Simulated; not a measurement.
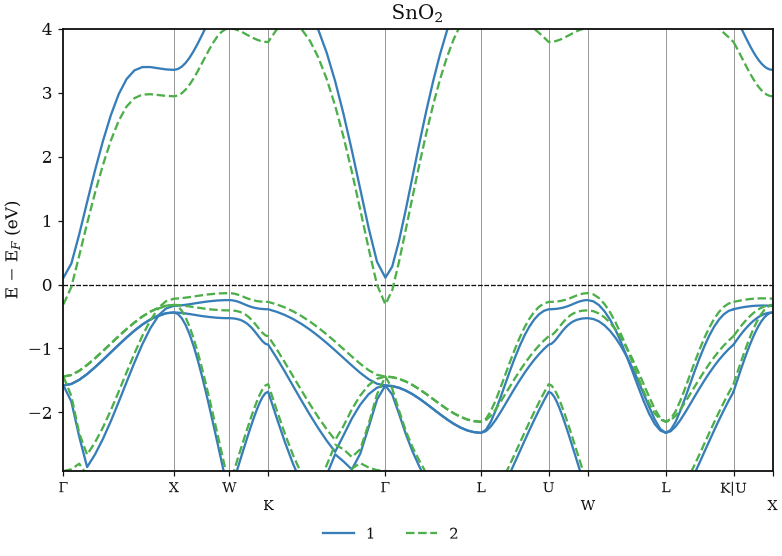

Band structures of fluorite-type SnO2, space group Fm-3m (No. 225), 3 atoms in the primitive cell (cubic a = 5.148 Å), by two methods on the same cell. Each is counted from its own Fermi level.

**Which curve is which? The methods: PBE, r2SCAN.**

1 is r2SCAN; 2 is PBE. r2SCAN gives a gap of 0.35 eV along the path and PBE gives a metal.

Settings. r2SCAN: built-in PAW, no spin polarisation, no spin-orbit coupling, 9×9×9 k mesh, 500 eV cutoff, Fermi-Dirac smearing of 0.05 eV. PBE: built-in PAW, no spin polarisation, no spin-orbit coupling, 9×9×9 k mesh, 420 eV cutoff, Fermi-Dirac smearing of 0.05 eV.

Bands are joined in order of energy. The cell is at −0 GPa in PBE and −10 GPa in r2SCAN. The usual form of SnO2 is rutile. PBE: the bands overlap only a little at an even electron count, and semilocal functionals can close small gaps, so the real material need not be a metal. r2SCAN: the PAW data sets were made with another functional. LDA, GGA and most meta-GGA functionals understate gaps.

Wall-clock times with 3 atoms in the input: PBE band structure, 1.5 s; r2SCAN band structure, 3.4 s. They ran on 2 threads of Arm Neoverse V2. The times give a sense of scale, and aren't a controlled comparison. The hosts were shared, so the times are rough. The program was a development build.
